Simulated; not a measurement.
## Geometry relaxation, with input and output: AlAs (part 2 of 2)

Continued. System: AlAs (slab, 8 atoms in the cell). Method: DFT PBEsol, scalar-relativistic, plane waves, PAW, no spin polarisation; cutoff 420 eV, 7×5×1 k-mesh, Gaussian smearing of 0.05 eV. The structure derives from an entry of the Crystallography Open Database. The input holds or restrains some coordinates. It belongs to a series of runs on one base structure; here: clean slab, lower half held.

Geometry of the input (Å; fractional positions):
```
4.0125  0.0000  0.0000
0.0000  5.6746  0.0000
0.0000  0.0000  23.0188
Al 0.5000  0.5000  0.3693
As 0.0000  0.2500  0.3693
Al 0.0000  0.0000  0.4564
As 0.5000  0.7500  0.4564
Al 0.5000  0.5000  0.5436
As 0.0000  0.2500  0.5436
Al 0.0000  0.0000  0.6307
As 0.5000  0.7500  0.6307
```

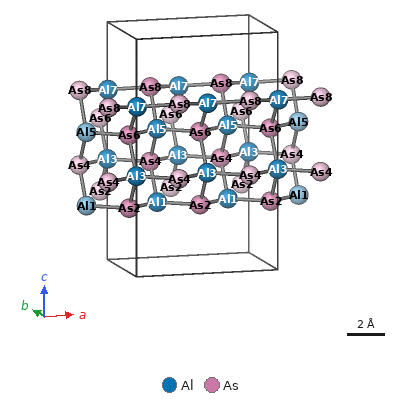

The geometry at step 2 of the log (ball-and-stick view of the 2 × 1 repeat of the cell, with the vacuum cut short, seen slightly off an axis; neighbours outside the cell are drawn fainter; atoms are numbered from 1 in the order of the input).

The program's output, continued:
```
SCF iter   1: F=—  HF=-21350.749844 eV  |F-HF|=—  |Δ(HF+E_count)|=         —  Δρ=2.17e-3  dr2=3.53e-2  ethr=3.49e-4  p=-0.034 e·Å  D=-1.19e-2 V/Å  ΔV_dip=0.27 eV  dr2_dipole=2.89e-3  V_vac-E_F(+/−)=4.67/4.39 eV  ⟨swp⟩=4.2  Hψ=1286  notcnv=0  defer=28
efield: sawtooth ramp at fractional position 0.9800 (handed on by an earlier solve), width 0.0400; the density the first Hamiltonian is built on has a dipole p = -0.034 e·Å; the dipole correction subtracts the counter field D = -1.19e-2 V/Å, which shifts the + side's vacuum level by +0.27 eV against the − side's; the planar-averaged density in the ramp window peaks in size at 8.3e-8 e/Å³
preconditioner: auto → Resta (q_TF=auto, 1.960 Å⁻¹)  ε∞=2.5  [insulator: Δε(μ)=0.965 eV  Ē_g=7.613 eV  σ=0.050 eV  W_gap=1.00  n_scr=66 (ndim 8)  ℏωp=9.2 eV  f_vac=0.591  D(μ)=0.00/eV (n_scr^D=0)  ε∞_Penn≈2.5  vacuum switching on, ρ_ref=4.2e-3 e/Å³]
SCF iter   2: F=—  HF=-21350.751596 eV  |F-HF|=—  |Δ(HF+E_count)|=   1.75e-3  Δρ=1.18e-3  dr2=2.41e-2  ethr=4.91e-5  p=-0.007 e·Å  D=-2.44e-3 V/Å  ΔV_dip=0.06 eV  dr2_dipole=9.35e-3  V_vac-E_F(+/−)=4.51/4.46 eV  ⟨swp⟩=2.5  Hψ=816  notcnv=0  defer=29
SCF iter   3: F=—  HF=-21350.752953 eV  |F-HF|=—  |Δ(HF+E_count)|=   1.36e-3  Δρ=8.30e-4  dr2=2.01e-2  ethr=3.35e-5  p=-0.048 e·Å  D=-1.67e-2 V/Å  ΔV_dip=0.38 eV  dr2_dipole=7.43e-3  V_vac-E_F(+/−)=4.75/4.37 eV  ⟨swp⟩=2.5  Hψ=678  notcnv=0  defer=29
SCF iter   4: F=—  HF=-21350.752013 eV  |F-HF|=—  |Δ(HF+E_count)|=   9.40e-4  Δρ=2.06e-4  dr2=4.38e-4  ethr=2.80e-5  p=-0.032 e·Å  D=-1.12e-2 V/Å  ΔV_dip=0.26 eV  dr2_dipole=2.57e-5  V_vac-E_F(+/−)=4.67/4.42 eV  ⟨swp⟩=2.1  Hψ=619  notcnv=0  defer=29
SCF iter   5: F=—  HF=-21350.752257 eV  |F-HF|=—  |Δ(HF+E_count)|=   2.44e-4  Δρ=6.76e-5  dr2=6.21e-5  ethr=6.09e-7  p=-0.035 e·Å  D=-1.21e-2 V/Å  ΔV_dip=0.28 eV  dr2_dipole=1.70e-6  V_vac-E_F(+/−)=4.69/4.41 eV  ⟨swp⟩=2.0  Hψ=740  notcnv=0  defer=29
SCF iter   6: F=-21350.752290 eV  HF=-21350.752287 eV  |F-HF|=2.50e-6  |Δ(HF+E_count)|=   3.07e-5  Δρ=2.88e-5  dr2=8.72e-6  ethr=3.36e-8  p=-0.036 e·Å  D=-1.24e-2 V/Å  ΔV_dip=0.28 eV  dr2_dipole=2.48e-7  V_vac-E_F(+/−)=4.70/4.42 eV  ⟨swp⟩=21.8  Hψ=5631  notcnv=0
SCF 4 converged in 6 iterations: F = -21350.752290 eV  dr2 = 8.72e-6
relax step   4: F+E_penalty+E_count = -21350.75228986 eV  Δ(F+E_penalty+E_count) = -5.526e-2 eV  max|allowed force component| = 7.086e-2 eV/Å  Δτ_max = 0.1940 Å  (6 SCF iters, dr2 threshold 2.42e-5 eV, accepted)
SCF iter   1: F=—  HF=-21350.756464 eV  |F-HF|=—  |Δ(HF+E_count)|=         —  Δρ=1.13e-3  dr2=7.17e-3  ethr=9.16e-5  p=-0.036 e·Å  D=-1.24e-2 V/Å  ΔV_dip=0.28 eV  dr2_dipole=9.70e-5  V_vac-E_F(+/−)=4.71/4.42 eV  ⟨swp⟩=3.3  Hψ=1049  notcnv=0  defer=28
efield: sawtooth ramp at fractional position 0.9800 (handed on by an earlier solve), width 0.0400; the density the first Hamiltonian is built on has a dipole p = -0.036 e·Å; the dipole correction subtracts the counter field D = -1.24e-2 V/Å, which shifts the + side's vacuum level by +0.28 eV against the − side's; the planar-averaged density in the ramp window peaks in size at 9.3e-8 e/Å³
preconditioner: auto → Resta (q_TF=auto, 1.960 Å⁻¹)  ε∞=2.4  [insulator: Δε(μ)=0.929 eV  Ē_g=7.622 eV  σ=0.050 eV  W_gap=1.00  n_scr=66 (ndim 8)  ℏωp=9.2 eV  f_vac=0.590  D(μ)=0.00/eV (n_scr^D=0)  ε∞_Penn≈2.4  vacuum switching on, ρ_ref=4.2e-3 e/Å³]
SCF iter   2: F=—  HF=-21350.755697 eV  |F-HF|=—  |Δ(HF+E_count)|=   7.67e-4  Δρ=5.86e-4  dr2=2.13e-3  ethr=9.96e-6  p=-0.031 e·Å  D=-1.06e-2 V/Å  ΔV_dip=0.24 eV  dr2_dipole=3.33e-4  V_vac-E_F(+/−)=4.67/4.43 eV  ⟨swp⟩=2.0  Hψ=680  notcnv=0  defer=28
SCF iter   3: F=—  HF=-21350.755973 eV  |F-HF|=—  |Δ(HF+E_count)|=   2.76e-4  Δρ=2.86e-4  dr2=3.07e-3  ethr=2.96e-6  p=-0.043 e·Å  D=-1.50e-2 V/Å  ΔV_dip=0.35 eV  dr2_dipole=1.25e-3  V_vac-E_F(+/−)=4.75/4.40 eV  ⟨swp⟩=2.0  Hψ=627  notcnv=0  defer=28
SCF iter   4: F=—  HF=-21350.755660 eV  |F-HF|=—  |Δ(HF+E_count)|=   3.13e-4  Δρ=7.41e-5  dr2=1.01e-4  ethr=2.96e-6  p=-0.036 e·Å  D=-1.23e-2 V/Å  ΔV_dip=0.28 eV  dr2_dipole=2.99e-5  V_vac-E_F(+/−)=4.71/4.42 eV  ⟨swp⟩=2.0  Hψ=580  notcnv=0  defer=28
SCF iter   5: F=—  HF=-21350.755667 eV  |F-HF|=—  |Δ(HF+E_count)|=   7.44e-6  Δρ=2.85e-5  dr2=1.85e-5  ethr=1.40e-7  p=-0.037 e·Å  D=-1.28e-2 V/Å  ΔV_dip=0.30 eV  dr2_dipole=1.65e-7  V_vac-E_F(+/−)=4.71/4.42 eV  ⟨swp⟩=2.0  Hψ=650  notcnv=0  defer=28
SCF iter   6: F=—  HF=-21350.755714 eV  |F-HF|=—  |Δ(HF+E_count)|=   4.66e-5  Δρ=1.13e-5  dr2=1.40e-6  ethr=2.57e-8  p=-0.037 e·Å  D=-1.29e-2 V/Å  ΔV_dip=0.30 eV  dr2_dipole=6.53e-8  V_vac-E_F(+/−)=4.72/4.42 eV  ⟨swp⟩=2.0  Hψ=678  notcnv=0  defer=28
SCF iter   7: F=—  HF=-21350.755715 eV  |F-HF|=—  |Δ(HF+E_count)|=   1.07e-6  Δρ=3.81e-6  dr2=1.49e-7  ethr=1.94e-9  p=-0.038 e·Å  D=-1.30e-2 V/Å  ΔV_dip=0.30 eV  dr2_dipole=5.47e-9  V_vac-E_F(+/−)=4.72/4.42 eV  ⟨swp⟩=2.0  Hψ=814  notcnv=0  defer=28
SCF iter   8: F=-21350.755715 eV  HF=-21350.755715 eV  |F-HF|=1.78e-8  |Δ(HF+E_count)|=   1.02e-7  Δρ=1.28e-6  dr2=1.30e-8  ethr=1.39e-10  p=-0.038 e·Å  D=-1.30e-2 V/Å  ΔV_dip=0.30 eV  dr2_dipole=1.27e-11  V_vac-E_F(+/−)=4.72/4.42 eV  ⟨swp⟩=19.4  Hψ=4342  notcnv=0
SCF 5 converged in 8 iterations: F = -21350.755715 eV  dr2 = 1.30e-8
relax step   5: F+E_penalty+E_count = -21350.75571505 eV  Δ(F+E_penalty+E_count) = -3.425e-3 eV  max|allowed force component| = 1.816e-2 eV/Å  Δτ_max = 0.0648 Å  (8 SCF iters, accepted)
WARN: The output density's exchange-correlation potential varies sharply where the density is thin. Do not read a vacuum level from v_tot or v_xc, or from such a field of the output density. On a cell that repeats whose density bears no net charge and no dipole along the vacuum's axis use v_es (v_loc + v_h of the components); under efield.dipole_correction with no amplitude use v_es + v_field, which holds any external_charges[].barrier, or the levels of the report's work_function block, which leave it out; under a non-zero efield.amplitude the vacuum is tilted and has no level; on a cell that repeats and bears such a dipole with no correction it is tilted too, and efield.dipole_correction with no amplitude gives each side of its ramp a level where efield: is served; in a cell that repeats whose density bears a net charge (total_charge, or a fill off its count) it is curved and has none; of a slab under crystal.periodic whose density bears no net charge use v_es, which has a level on each side, short of where the two are joined; of another it falls or rises all the way out and has none; of a slab beside external_charges read slab_vacuum_level instead, which it has where they leave it neutral. The grid or the basis barely resolves most such structure, and the values can differ between equally converged runs; as a rule a tighter scf.convergence.dr2_threshold does not remove it. Where the density itself ripples (under the LDA too) a higher basis.ecutwfc lessens it. The files hold the spikes' plane waves up to the density's cutoff. Files: v_tot_of_output_density and the like, and their columns of v_z.tsv (output.write_potential); v_xc_of_output_density and the like, and their columns of v_comp_z.tsv (output.write_potential_components). Measured: with its Gaussian average of σ = 0.25 Å subtracted twice, the exchange-correlation potential is over 0.1 eV at 60 of the grid points where the equally averaged density (valence and model cores) is under 1e-3 e/Å³, and 0.194 eV at the most among them, at an averaged density of 9.2e-4 e/Å³. The input density's (outcome.potential() and, of a run that writes arrays, v_tot and v_xc) is over 0.1 eV, so measured, at 60 points of its own thin density, 0.194 eV at the most. See output.write_potential in the manual, Limitations
SCF converged after 8 iterations
Free energy (F): -21350.755715 eV
Harris-Foulkes:  -21350.755715 eV  (|F-HF|=1.78e-8)
Internal energy: -21350.755715 eV  (E = F + TS)
E sigma→0 (E₀):  -21350.755715 eV
Fermi energy:    -0.624188 eV
Dipole field:    D = -0.013016 V/Å  (p = -0.037701 e·Å, saw-weighted, corrected)
Work function:   Φ+ = 4.7200 eV   Φ− = 4.4204 eV
Levels:          The Fermi level and band energies are counted from a zero that moves with the ramp; work functions are not
--- Per-component energies (eV) ---
  E_band       = -1594.131426
  E_kinetic    = 499.365991
  E_local      = -42414.636693  (includes V_loc(G=0)·N_el)
  E_nonlocal   = -2631.018502
  E_hartree    = 21235.496054
  E_xc         = -467.767089
  E_vxc        = -427.639103  (∫ρ·V_xc dr)
  E_paw        = -8991.411278  (= ΣΔE_a)
  E_vpaw       = 908.769150  (= ΣTr[D̂ρ^β])
  E_aug_tail   = 0.000021  (compensation charges beyond the density's cutoff)
  E_efield     = 0.000245  (sawtooth field / dipole correction)
  E_vefield    = 0.026898  (∫n·V_field dr)
  E_ewald      = 11415.273265
  E_core_change = 3.942271  (= ΣΔE_core)
  E_smearing   = -0.000000  (= −TS)
  E_closure    = 0.000000  (closes the sum)
  Σ components = -21350.755715   (vs F -21350.755715, Δ=0.00e0)
--- Forces (eV/Å), atoms counted from 1 ---
  atom   1  Al     0.00000000    -1.10583798     1.38280148
  atom   2  As     0.00000000     0.37792831    -1.19010885
  atom   3  Al     0.00000000     0.42372166     0.05195689
  atom   4  As     0.00000000     0.31308881    -0.23587029
  atom   5  Al     0.00000000    -0.00347531     0.00240937
  atom   6  As     0.00000000    -0.00715676    -0.01673038
  atom   7  Al     0.00000000    -0.01641768     0.01149850
  atom   8  As     0.00000000     0.01816433    -0.00596586
  max |Σ_I F_I| component: 1.54e-5 eV/Å
--- Band table (eV; the first three rows and the last of 12) ---
  k-point 0: bands = ["-35.6891", "-35.6802", "-35.6762", "-35.6627", "-35.6557", "-35.6452", "-35.6375", "-35.6328", "-35.6209", "-35.6118", "-35.3433", "-35.3304", "-35.3088", "-35.2980", "-35.2892", "-35.1821", "-35.1774", "-35.1114", "-35.0918", "-35.0767", "-12.7051", "-11.8341", "-11.0819", "-10.8276", "-6.3263", "-5.5048", "-4.6727", "-3.9327", "-3.2864", "-3.0748", "-2.9250", "-2.3087", "-1.9550", "-1.5432", "-1.2465", "-1.1784", "-0.0805", "0.5586", "1.3046", "1.7343", "2.0996", "2.5532", "3.0506", "3.4405"]
  k-point 1: bands = ["-35.6891", "-35.6802", "-35.6762", "-35.6627", "-35.6557", "-35.6452", "-35.6375", "-35.6328", "-35.6209", "-35.6118", "-35.3433", "-35.3304", "-35.3088", "-35.2980", "-35.2892", "-35.1821", "-35.1774", "-35.1114", "-35.0918", "-35.0767", "-12.5860", "-11.7796", "-11.2215", "-10.9566", "-6.1684", "-5.8142", "-4.7430", "-3.5239", "-3.4227", "-2.9500", "-2.7904", "-2.2415", "-1.9058", "-1.6404", "-1.3890", "-1.2038", "0.1729", "0.7277", "1.2883", "1.7222", "2.0097", "2.3321", "2.9070", "3.5756"]
  k-point 2: bands = ["-35.6891", "-35.6802", "-35.6762", "-35.6627", "-35.6557", "-35.6452", "-35.6375", "-35.6328", "-35.6209", "-35.6118", "-35.3433", "-35.3304", "-35.3088", "-35.2980", "-35.2892", "-35.1821", "-35.1774", "-35.1114", "-35.0918", "-35.0767", "-12.2522", "-11.8243", "-11.4723", "-11.1337", "-6.2614", "-5.7290", "-4.8747", "-4.0281", "-2.6819", "-2.5979", "-2.3802", "-2.1411", "-1.9951", "-1.7645", "-1.6536", "-1.1914", "0.0248", "1.0159", "1.3196", "1.7949", "1.9807", "2.5997", "2.9679", "3.3454"]
  k-point 11: bands = ["-35.6884", "-35.6801", "-35.6765", "-35.6631", "-35.6549", "-35.6451", "-35.6379", "-35.6326", "-35.6198", "-35.6121", "-35.3422", "-35.3308", "-35.3092", "-35.2979", "-35.2888", "-35.1812", "-35.1778", "-35.1113", "-35.0922", "-35.0762", "-11.5321", "-11.3866", "-10.8563", "-10.5621", "-6.6043", "-6.2076", "-5.9437", "-5.8335", "-4.0856", "-3.7917", "-3.3583", "-2.9601", "-2.6936", "-2.3338", "-1.8608", "-1.1942", "-0.0634", "0.8463", "1.9917", "2.3812", "2.5476", "3.1836", "3.4894", "3.6017"]
--- Relaxed structure (5 steps of the walk, 5 accepted, 0 SCFs on fresh bases) ---
  F+E_penalty+E_count = -21350.75571505 eV   max|allowed force component| = 1.816e-2 eV/Å
  atoms:
    - { symbol: Al, position: [0.5, 0.5, 0.3692630882] }
    - { symbol: As, position: [0.0, 0.25, 0.3692630882] }
    - { symbol: Al, position: [0.0, 0.0, 0.45642102940000007] }
    - { symbol: As, position: [0.5, 0.75, 0.45642102940000007] }
    - { symbol: Al, position: [0.5, 0.5024042777218557, 0.5475101099224509] }
    - { symbol: As, position: [0.0, 0.2548787278206473, 0.5438701024290687] }
    - { symbol: Al, position: [0.0, -0.07437618456383724, 0.6096586324628044] }
    - { symbol: As, position: [0.5, 0.7192183164511862, 0.6397511225191] }
```

Trajectory as extended XYZ (Å, eV, eV/Å), 5 frames, from step=1 to step=5:
```
8
Lattice="4.0125 0.0000 0.0000 0.0000 5.6746 0.0000 0.0000 0.0000 23.0188" Properties=species:S:1:pos:R:3:forces:R:3 step=1 energy=-21350.12473
Al    2.0063    2.8373    8.5000    0.0000  -0.9732   1.3359
As    0.0000    1.4186    8.5000    0.0000   0.3156  -1.0511
Al    0.0000    0.0000   10.5063    0.0000   0.1264  -0.0560
As    2.0063    4.2559   10.5063    0.0000   0.5309  -0.5780
Al    2.0063    2.8373   12.5125    0.0000   0.1265   0.0558
As    0.0000    1.4186   12.5125    0.0000   0.5310   0.5783
Al    0.0000    0.0000   14.5188    0.0000  -0.9731  -1.3359
As    2.0063    4.2559   14.5188    0.0000   0.3156   1.0512
8
Lattice="4.0125 0.0000 0.0000 0.0000 5.6746 0.0000 0.0000 0.0000 23.0188" Properties=species:S:1:pos:R:3:forces:R:3 step=2 energy=-21350.50912
Al    2.0063    2.8373    8.5000    0.0000  -1.0522   1.3637
As    0.0000    1.4186    8.5000    0.0000   0.3540  -1.1196
Al    0.0000    0.0000   10.5063    0.0000   0.3783   0.1609
As    2.0063    4.2559   10.5063    0.0000   0.5562  -0.5151
Al    2.0063    2.8828   12.5479    0.0000   0.1496   0.2475
As    0.0000    1.4773   12.5267    0.0000   0.1071   0.1984
Al    0.0000   -0.1194   14.3648    0.0000  -0.5170  -0.8702
As    2.0063    4.2180   14.6379    0.0000   0.0253   0.5350
8
Lattice="4.0125 0.0000 0.0000 0.0000 5.6746 0.0000 0.0000 0.0000 23.0188" Properties=species:S:1:pos:R:3:forces:R:3 step=3 energy=-21350.69704
Al    2.0063    2.8373    8.5000    0.0000  -1.1010   1.3717
As    0.0000    1.4186    8.5000    0.0000   0.3842  -1.1682
Al    0.0000    0.0000   10.5063    0.0000   0.4929   0.1952
As    2.0063    4.2559   10.5063    0.0000   0.4937  -0.3644
Al    2.0063    2.9125   12.5967    0.0000   0.0182   0.2013
As    0.0000    1.4984   12.5243    0.0000  -0.0012   0.0049
Al    0.0000   -0.2321   14.2058    0.0000  -0.2850  -0.3680
As    2.0063    4.1808   14.7257    0.0000  -0.0004   0.1281
8
Lattice="4.0125 0.0000 0.0000 0.0000 5.6746 0.0000 0.0000 0.0000 23.0188" Properties=species:S:1:pos:R:3:forces:R:3 step=4 energy=-21350.75229
Al    2.0063    2.8373    8.5000    0.0000  -1.1134   1.3756
As    0.0000    1.4186    8.5000    0.0000   0.3899  -1.1936
Al    0.0000    0.0000   10.5063    0.0000   0.4545   0.0768
As    2.0063    4.2559   10.5063    0.0000   0.3714  -0.2359
Al    2.0063    2.8858   12.6180    0.0000  -0.0617   0.0029
As    0.0000    1.4732   12.5096    0.0000  -0.0066   0.0319
Al    0.0000   -0.3652   14.0647    0.0000  -0.0709  -0.0425
As    2.0063    4.1195   14.7415    0.0000   0.0377  -0.0144
8
Lattice="4.0125 0.0000 0.0000 0.0000 5.6746 0.0000 0.0000 0.0000 23.0188" Properties=species:S:1:pos:R:3:forces:R:3 step=5 energy=-21350.75571
Al    2.0063    2.8373    8.5000    0.0000  -1.1058   1.3828
As    0.0000    1.4186    8.5000    0.0000   0.3779  -1.1901
Al    0.0000    0.0000   10.5063    0.0000   0.4237   0.0520
As    2.0063    4.2559   10.5063    0.0000   0.3131  -0.2359
Al    2.0063    2.8509   12.6030    0.0000  -0.0035   0.0024
As    0.0000    1.4463   12.5192    0.0000  -0.0072  -0.0167
Al    0.0000   -0.4221   14.0336    0.0000  -0.0164   0.0115
As    2.0063    4.0813   14.7263    0.0000   0.0182  -0.0060
```

Key numbers:

| quantity | value |
| --- | --- |
| outcome | converged under the restraints of the input |
| electrons treated | 72 |
| free energy | −21350.7557 eV |
| vacuum level above the Fermi level, top face | 4.72 eV |
| vacuum level above the Fermi level, bottom face | 4.42 eV |
| Fermi energy | −0.624 eV |
| gap on the k-point mesh | 0.93 eV |
| final volume | 524.13 Å³ |
| vacuum level above the Fermi level (upper face) | 4.72 eV |
| largest force (length of the vector) at the end, held atoms and coordinates included | 1.771 eV/Å |
| hardware | 2 threads of Arm Neoverse V2, 24 GiB of memory available, shared host |
| wall time | 76 s (CPU time 2.5 min) |
| peak memory | 0.73 GiB |

Notes:

The program warns: the exchange-correlation potential is rough where the density is thin.
